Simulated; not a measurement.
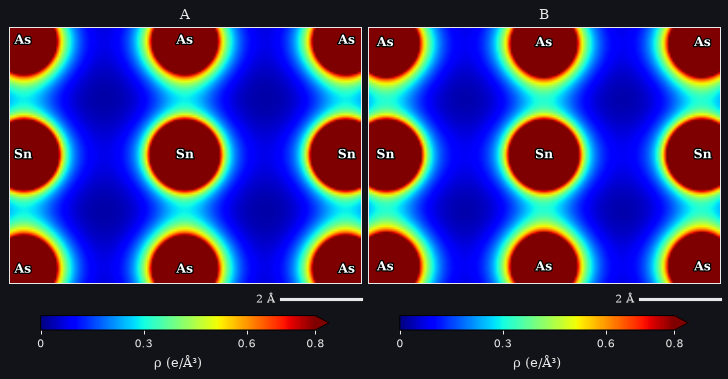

SnAs. The valence pseudo-density of two cells that differ in size, on the (101̄) plane of each (indices in the axes of the calculation cell), at one length scale and on one colour scale; one has 22.3 and the other 23.7 Å³ an atom.

Space group Fm-3m; computed without spin polarisation.

These are results of an electronic-structure code, DFT r2SCAN, scalar-relativistic, plane waves, PAW, not measurements.

Core electrons are frozen (PAW), and the valence fields are smoothed inside the atomic spheres.

> Which panel shows the smaller cell, and what does the compression change?

Panel B is the smaller cell, by 6 % in volume. From the larger cell to the smaller, Sn–As goes from 2.87 to 2.82 Å, and the density at its midpoint from 0.29 to 0.32 e/Å³; the pressure goes from 0.0 to 5 GPa.

Of two timed runs behind this (inputs of 2 atoms), the shorter needed 8.2 s of wall time and the longer 24 s, on 1 to 4 threads of AMD EPYC (Zen 3) or Intel Xeon Platinum 8375C (Ice Lake). The hosts were shared, so the times are rough. The program was a development build.
